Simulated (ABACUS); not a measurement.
## Electronic-structure run of BAs (part 2 of 2)

Continued. System: BAs (F-43m, 2 atoms in the cell). Method: Kohn-Sham DFT of a periodic cell, PBE, spin-orbit coupling, PseudoDojo NC FR 0.4 PBE stringent, no spin polarisation (ABACUS 3.10.1); cutoff 1428.6 eV, fermi-dirac of 0.05 eV. The structure derives from an entry of the Crystallography Open Database. It belongs to a series of runs on one base structure; here: bands on the converged density.

Geometry of the input (Å; fractional positions):
```
-2.3885  0.0000  2.3885
0.0000  2.3885  2.3885
-2.3885  2.3885  0.0000
As 0.2500  0.2500  0.2500
B  0.0000  0.0000  0.0000
```

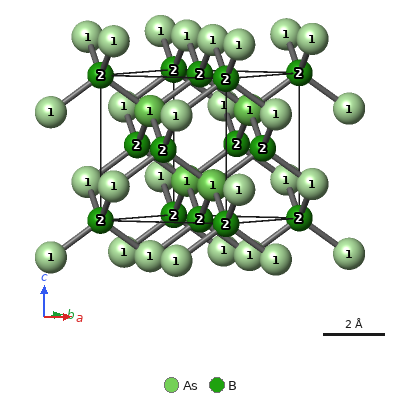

Fig. 1: The structure (ball-and-stick view of the cell 4 times as large as that of the calculation, set on its symmetry axes, seen at an oblique angle; neighbours outside the cell are drawn fainter; atoms are numbered from 1 in the order of the input).

### Log, continued
```
----------------------------------------------------------
 E_KohnSham     -616.3184966017      -8385.4433365771
 E_KS(sigma->0) -616.3184965818      -8385.4433363062
 E_Harris       -616.3184966017      -8385.4433365771
 E_band         -91.1935443079       -1240.7518234027
 E_one_elec     -521.8691915895      -7100.3946162706
 E_Hartree      248.8409068658       3385.6542288620
 E_xc           -57.7845439612       -786.1990542036
 E_Ewald        -285.5056678770      -3884.5038944232
 E_entropy(-TS) -0.0000000398        -0.0000005416
 E_descf        0.0000000000         0.0000000000
 E_exx          0.0000000000         0.0000000000
 E_Fermi        0.9425926482         12.8246309080
----------------------------------------------------------

 charge density convergence is achieved
 final etot is -8385.4433366 eV
 EFERMI = 12.824630908 eV

 STATE ENERGY(eV) AND OCCUPATIONS    NSPIN == 4
 1/102 kpoint (Cartesian) = 0.0000 0.0000 0.0000 (840 pws)
       1       -173.338     0.00980392
       2       -173.338     0.00980392
       3       -120.116     0.00980392
       4       -120.116     0.00980392
       5       -115.102     0.00980392
       6       -115.102     0.00980392
       7       -115.102     0.00980392
       8       -115.102     0.00980392
       9       -24.2153     0.00980392
      10       -24.2153     0.00980392
      11       -24.2153     0.00980392
      12       -24.2153     0.00980392
      13       -23.4994     0.00980392
      14       -23.4994     0.00980392
      15       -23.4833     0.00980392
      16       -23.4833     0.00980392
      17       -23.4833     0.00980392
      18       -23.4833     0.00980392
      19       -3.25451     0.00980392
      20       -3.25451     0.00980392
      21        12.0116     0.00980392
      22        12.0116     0.00980392
      23        12.2112     0.00980388
      24        12.2112     0.00980388
      25        12.2112     0.00980388
      26        12.2112     0.00980388
      27        15.3265    1.82016e-24
      28        15.3265    1.82016e-24
      29        15.5355    2.78804e-26
      30        15.5355    2.78804e-26
      31        15.5355    2.78804e-26
      32        15.5355    2.78804e-26
      33        17.1641    1.99282e-40
      34        17.1641    1.99282e-40
      35        22.6958    1.78311e-88
      36        22.6958    1.78311e-88
      37        25.3753        0.00000
      38        25.3753        0.00000
      39        25.3753        0.00000
      40        25.3753        0.00000
      41        27.7223        0.00000
      42        27.7223        0.00000
      43        27.7389        0.00000
      44        27.7389        0.00000
      45        27.7389        0.00000
      46        27.7389        0.00000

 2/102 kpoint (Cartesian) = -0.020934 0.0000 0.0000 (834 pws)
       1       -173.338     0.00980392
       2       -173.338     0.00980392
       3       -120.116     0.00980392
       4       -120.116     0.00980392
       5       -115.102     0.00980392
       6       -115.102     0.00980392
       7       -115.102     0.00980392
       8       -115.102     0.00980392
       9       -24.2153     0.00980392
      10       -24.2153     0.00980392
      11       -24.2151     0.00980392
      12       -24.2151     0.00980392
      13       -23.4992     0.00980392
      14       -23.4992     0.00980392
      15       -23.4833     0.00980392
      16       -23.4833     0.00980392
      17       -23.4831     0.00980392
      18       -23.4831     0.00980392
      19       -3.20008     0.00980392
      20       -3.20008     0.00980392
      21        11.7492     0.00980392
      22        11.7492     0.00980392
      23        11.9406     0.00980392
      24        11.9406     0.00980392
      25        11.9570     0.00980392
      26        11.9570     0.00980392
      27        15.2918    3.64261e-24
      28        15.2918    3.64261e-24
      29        15.7302    5.66974e-28
      30        15.7302    5.66974e-28
      31        15.8532    4.84771e-29
      32        15.8532    4.84771e-29
      33        17.4381    8.31241e-43
      34        17.4381    8.31241e-43
      35        22.9115        0.00000
      36        22.9115        0.00000
      37        24.5442        0.00000
      38        24.5442        0.00000
      39        25.4391        0.00000
      40        25.4391        0.00000
      41        27.9127        0.00000
      42        27.9127        0.00000
      43        27.9241        0.00000
      44        27.9241        0.00000
      45        28.7084        0.00000
      46        28.7084        0.00000

 3/102 kpoint (Cartesian) = -0.041867 0.0000 0.0000 (834 pws)
       1       -173.338     0.00980392
       2       -173.338     0.00980392
       3       -120.116     0.00980392
       4       -120.116     0.00980392
       5       -115.102     0.00980392
       6       -115.102     0.00980392
       7       -115.102     0.00980392
       8       -115.102     0.00980392
       9       -24.2151     0.00980392
      10       -24.2151     0.00980392
      11       -24.2146     0.00980392
      12       -24.2146     0.00980392
      13       -23.4985     0.00980392
      14       -23.4985     0.00980392
      15       -23.4831     0.00980392
      16       -23.4831     0.00980392
      17       -23.4827     0.00980392
      18       -23.4827     0.00980392
      19       -3.03716     0.00980392
      20       -3.03716     0.00980392
      21        11.1010     0.00980392
      22        11.1010     0.00980392
      23        11.3040     0.00980392
      24        11.3040     0.00980392
      25        11.3841     0.00980392
      26        11.3841     0.00980392
      27        14.9757    2.02972e-21
      28        14.9757    2.02972e-21
      29        16.4697    2.14215e-34
      30        16.4697    2.14215e-34
      31        16.6131    1.21671e-35
      32        16.6131    1.21671e-35
      33        17.9749    1.80565e-47
      34        17.9749    1.80565e-47
      35        23.3024        0.00000
      36        23.3024        0.00000
      37        23.5306        0.00000
      38        23.5306        0.00000
      39        25.6305        0.00000
      40        25.6305        0.00000
      41        28.4659        0.00000
      42        28.4659        0.00000
      43        28.4785        0.00000
      44        28.4785        0.00000
      45        30.5536        0.00000
      46        30.5536        0.00000

 4/102 kpoint (Cartesian) = -0.062801 0.0000 0.0000 (830 pws)
       1       -173.338     0.00980392
       2       -173.338     0.00980392
       3       -120.116     0.00980392
       4       -120.116     0.00980392
       5       -115.102     0.00980392
       6       -115.102     0.00980392
       7       -115.102     0.00980392
       8       -115.102     0.00980392
       9       -24.2147     0.00980392
      10       -24.2147     0.00980392
      11       -24.2138     0.00980392
      12       -24.2138     0.00980392
      13       -23.4975     0.00980392
      14       -23.4975     0.00980392
      15       -23.4828     0.00980392
      16       -23.4828     0.00980392
      17       -23.4821     0.00980392
      18       -23.4821     0.00980392
      19       -2.76671     0.00980392
      20       -2.76671     0.00980392
      21        10.1934     0.00980392
      22        10.1934     0.00980392
      23        10.6107     0.00980392
      24        10.6107     0.00980392
      25        10.7270     0.00980392
      26        10.7270     0.00980392
      27        14.5953    4.08868e-18
      28        14.5953    4.08868e-18
      29        17.4228    1.12662e-42
      30        17.4228    1.12662e-42
      31        17.5746    5.41677e-44
      32        17.5746    5.41677e-44
      33        18.2959    2.94298e-50
      34        18.2959    2.94298e-50
      35        22.4645    1.82337e-86
      36        22.4645    1.82337e-86
      37        24.4246        0.00000
      38        24.4246        0.00000
      39        25.9492        0.00000
      40        25.9492        0.00000
      41        29.3651        0.00000
      42        29.3651        0.00000
      43        29.3801        0.00000
      44        29.3801        0.00000
      45        32.7885        0.00000
      46        32.7885        0.00000

 5/102 kpoint (Cartesian) = -0.083735 0.0000 0.0000 (828 pws)
       1       -173.338     0.00980392
       2       -173.338     0.00980392
       3       -120.116     0.00980392
       4       -120.116     0.00980392
       5       -115.102     0.00980392
       6       -115.102     0.00980392
       7       -115.102     0.00980392
       8       -115.102     0.00980392
       9       -24.2142     0.00980392
      10       -24.2142     0.00980392
      11       -24.2128     0.00980392
      12       -24.2128     0.00980392
      13       -23.4964     0.00980392
      14       -23.4964     0.00980392
      15       -23.4824     0.00980392
      16       -23.4824     0.00980392
      17       -23.4812     0.00980392
      18       -23.4812     0.00980392
      19       -2.39006     0.00980392
      20       -2.39006     0.00980392
      21        9.15245     0.00980392
      22        9.15245     0.00980392
      23        9.96530     0.00980392
      24        9.96530     0.00980392
      25        10.0913     0.00980392
      26        10.0913     0.00980392
      27        14.2181    7.72053e-15
      28        14.2181    7.72053e-15
      29        17.9489    3.03981e-47
      30        17.9489    3.03981e-47
      31        18.4793    7.50715e-52
      32        18.4793    7.50715e-52
      33        18.6245    4.11864e-53
      34        18.6245    4.11864e-53
      35        22.3486    1.85206e-85
      36        22.3486    1.85206e-85
      37        25.4973        0.00000
      38        25.4973        0.00000
      39        26.3951        0.00000
      40        26.3951        0.00000
      41        30.5417        0.00000
      42        30.5417        0.00000
      43        30.5600        0.00000
      44        30.5600        0.00000
      45        34.5911        0.00000
      46        34.5911        0.00000

 6/102 kpoint (Cartesian) = -0.10467 0.0000 0.0000 (835 pws)
       1       -173.338     0.00980392
       2       -173.338     0.00980392
       3       -120.117     0.00980392
       4       -120.117     0.00980392
       5       -115.102     0.00980392
       6       -115.102     0.00980392
       7       -115.102     0.00980392
       8       -115.102     0.00980392
       9       -24.2137     0.00980392
      10       -24.2137     0.00980392
      11       -24.2117     0.00980392
      12       -24.2117     0.00980392
      13       -23.4952     0.00980392
      14       -23.4952     0.00980392
      15       -23.4820     0.00980392
      16       -23.4820     0.00980392
      17       -23.4802     0.00980392
      18       -23.4802     0.00980392
      19       -1.91247     0.00980392
      20       -1.91247     0.00980392
      21        8.05819     0.00980392
      22        8.05819     0.00980392
      23        9.39168     0.00980392
      24        9.39168     0.00980392
      25        9.52055     0.00980392
      26        9.52055     0.00980392
      27        13.8832    6.25748e-12
      28        13.8832    6.25748e-12
      29        17.0679    1.36384e-39
      30        17.0679    1.36384e-39
      31        19.5559    3.34610e-61
      32        19.5559    3.34610e-61
      33        19.7088    1.57129e-62
      34        19.7088    1.57129e-62
      35        22.8553        0.00000
      36        22.8553        0.00000
      37        26.6664        0.00000
      38        26.6664        0.00000
      39        26.9687        0.00000
      40        26.9687        0.00000
      41        31.8912        0.00000
      42        31.8912        0.00000
      43        31.9127        0.00000
      44        31.9127        0.00000
      45        35.7626        0.00000
      46        35.7626        0.00000

[... levels at 96 further k points ...]

 --------------------------------------------
 !FINAL_ETOT_IS -8385.443336577062 eV
 --------------------------------------------

 Output bands in file: OUT.BAs/BANDS_1.dat
```

### Standard output
```
ABACUS
v3.10.1

               Atomic-orbital Based Ab-initio Computation at UStc

%%%%%%%%%%%%%%%%%%%%%%%%%%%%%%%%%%%%%%%%%%%%%%%%%%%%%%%%%%%%%%%%%%%%%%%%%%%%%%%%%%%%%%%%%%%%%%%%%%%%%%%%%
 Warning: the number of valence electrons in pseudopotential > 5 for As: [Ar] 3d10 4s2 4p3
 Pseudopotentials with additional electrons can yield (more) accurate outcomes, but may be less efficient.
 If you're confident that your chosen pseudopotential is appropriate, you can safely ignore this warning.
%%%%%%%%%%%%%%%%%%%%%%%%%%%%%%%%%%%%%%%%%%%%%%%%%%%%%%%%%%%%%%%%%%%%%%%%%%%%%%%%%%%%%%%%%%%%%%%%%%%%%%%%%

 UNIFORM GRID DIM        : 45 * 45 * 45
 UNIFORM GRID DIM(BIG)   : 15 * 15 * 15
 ---------------------------------------------------------
 ---------------------------------------------------------
 SPIN    KPOINTS         PROCESSORS  THREADS     NBASE
 4       102             4           4           70
 ---------------------------------------------------------
 Use Systematically Improvable Atomic bases
 ---------------------------------------------------------
 ELEMENT ORBITALS        NBASE       NATOM       XC
 As      3s3p2d-7au      22          1
 B       2s2p1d-7au      13          1
 ---------------------------------------------------------
 Initial plane wave basis and FFT box
 ---------------------------------------------------------
 -------------------------------------------
 NONSELF-CONSISTENT :
 -------------------------------------------
 START CHARGE      : file
 ITER     TMAGX      TMAGY      TMAGZ       AMAG        ETOT/eV          EDIFF/eV         DRHO
 GE1     -5.75e-14  -8.62e-14  -1.35e-13   5.39e-13  -8.38544334e+03   0.00000000e+00   0.0000e+00
```

Hardware: 4 MPI ranks of Intel Xeon 6975P-C (Granite Rapids). The host was shared with other jobs.
